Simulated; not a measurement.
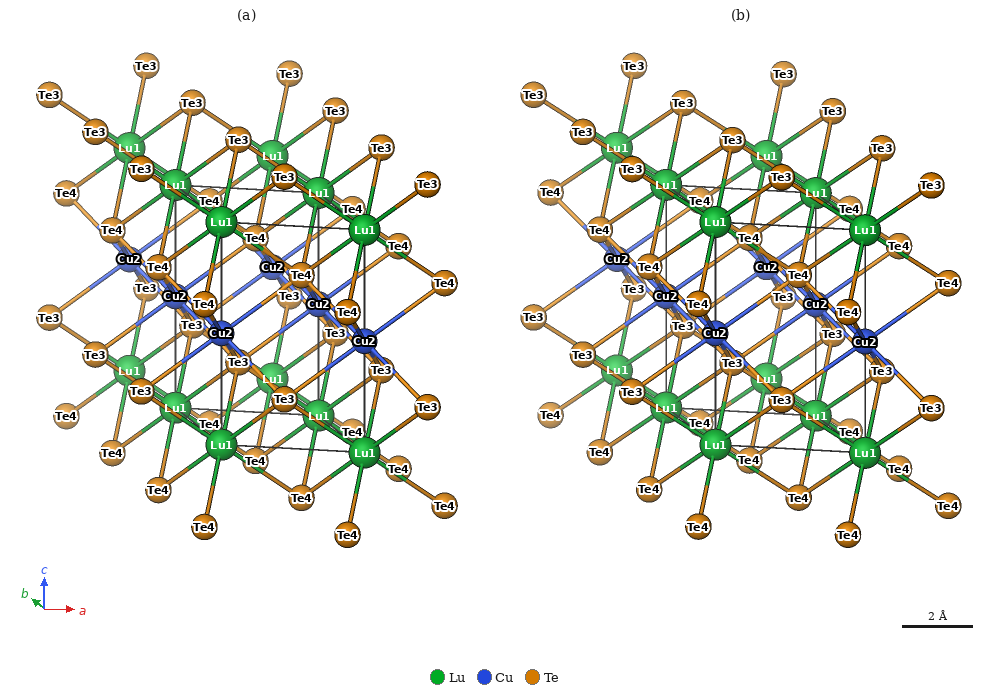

Left: solid LuCuTe$_{2}$ (built on the database structure type) at its r2SCAN-relaxed geometry. Right: the same structure after one change, at the same scale. Style: ball-and-stick. Shown: the cell of the calculation, repeated 1 × 2 × 1 with one cell outlined, slightly off an axis.

The calculation used DFT, HSE06, plane waves, PAW. (plane-wave cutoff 420 eV; k-point mesh 6 × 6 × 4; occupations fixed; no spin polarisation)

Question: What was changed?

Answer: The cell is strained by +4.6 % along a and none across it (volume +4.6 %). The atoms were relaxed with r2SCAN under that strain, and this is a single point on that geometry.

Question: And its effect?

Answer: The energy rises by 8.3 meV per atom. The pressure goes from 0.9 to −1.4 GPa. The principal stresses (compression positive) are 0.2 GPa roughly along [1 2 1], −1.5 GPa along [1 2 −1], −3.0 GPa along a. The largest forces, 0.035 eV/Å, act on Te3 and Te4. Near-neighbour distances before and after: Cu–Te 2.859 → 2.874 to 2.934 Å, Lu–Te 3.014 → 3.012 to 3.070 Å. The space group (tolerance 0.01 Å) goes from P-3m1 (No. 164) to C2/m (No. 12).

Time and hardware: of two timed runs behind this (HSE06 single point; inputs of 4 atoms), the shorter needed 4.7 min of wall time and the longer 6.4 min, on 4 threads of Arm Neoverse N1. The hosts were shared with other jobs. The program was a development build.
